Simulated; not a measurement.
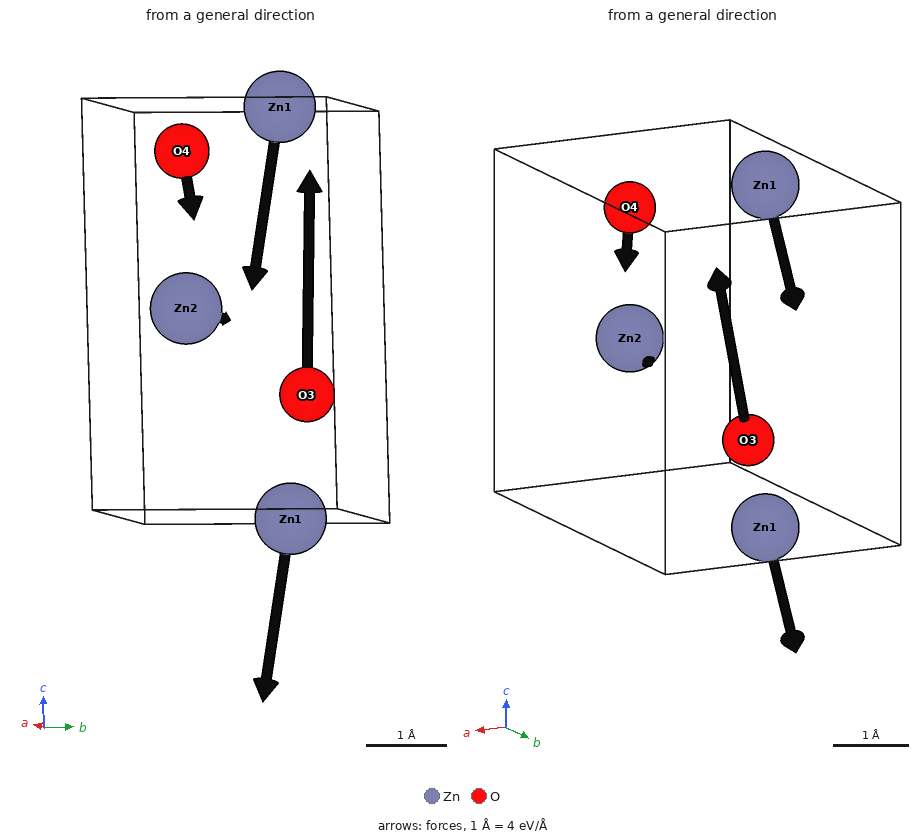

An orthographic spheres-only view of the structure, from two general directions. Atoms at the boundary of the simulation cell (the box) are drawn once for each face, edge or corner they touch. The arrows are the computed forces on the atoms.

System: ZnO. Setup: DFT PBE, scalar-relativistic, plane waves, PAW; plane waves to 420 eV, Brillouin-zone sampling on a 12×12×6 mesh, Gaussian smearing of 0.05 eV, no spin polarisation.

Question: Judging by the arrows, is the geometry relaxed?

Answer: No. The atoms still feel forces of up to about 10 eV/Å, far above a usual threshold of 0.01 to 0.03 eV/Å.

Question: Which atom is pushed hardest?

Answer: O3, about 10 eV/Å.

The cell started as a measured structure from the Crystallography Open Database. The cell was then strained or its atoms displaced on purpose. The program was used for an electronic-structure calculation on it.

Time and hardware: the PBE single point behind this (4 atoms in its input) needed 38 s (wall time) on one thread of AMD EPYC 7R43 (Zen 3), with a peak memory of 0.74 GiB. The host was shared with other jobs. The program was a development build.
